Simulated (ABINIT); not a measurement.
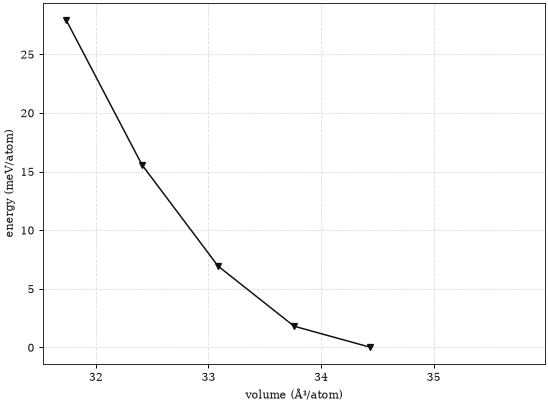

The figure shows the energy against volume for MgTe, space group F-43m (No. 216).

Cell as given: a = 4.571 Å, b = 4.571 Å, c = 4.571 Å, α = 60.00°, β = 60.00°, γ = 60.00°; 2 atoms.

Method: plane-wave DFT, no spin polarisation; energies at scaled volumes of the given cell, shape and fractions fixed, counted from the fit's minimum, third-order Birch-Murnaghan fit (ABINIT 10.8.3). Level: PBE.

- k mesh: 7×7×7
- occupations: Fermi–Dirac
- smearing width: 0.05 eV
- potentials: JTH PAW PBE v2.0
- wave cutoff: 625.9 eV
- program settings: ecut fine grid 1224.51 eV

The points at volume 35.11 Å³/atom and 35.79 Å³/atom are left out of the plot. What values does the calculation give there?

| volume (Å³/atom) | energy (meV/atom) |
| --- | --- |
| 35.11 | 1.19 |
| 35.79 | 5.02 |

Note: pressures at fixed basis lie under the slope of the energies.

Time and hardware: the PBE equation of state behind this (2 atoms in its input) took 1.7 min of wall time on one thread of Arm Neoverse V2. Launch command: `abinit run.abi > log 2>&1`. The host was shared with other jobs, which can slow a run.
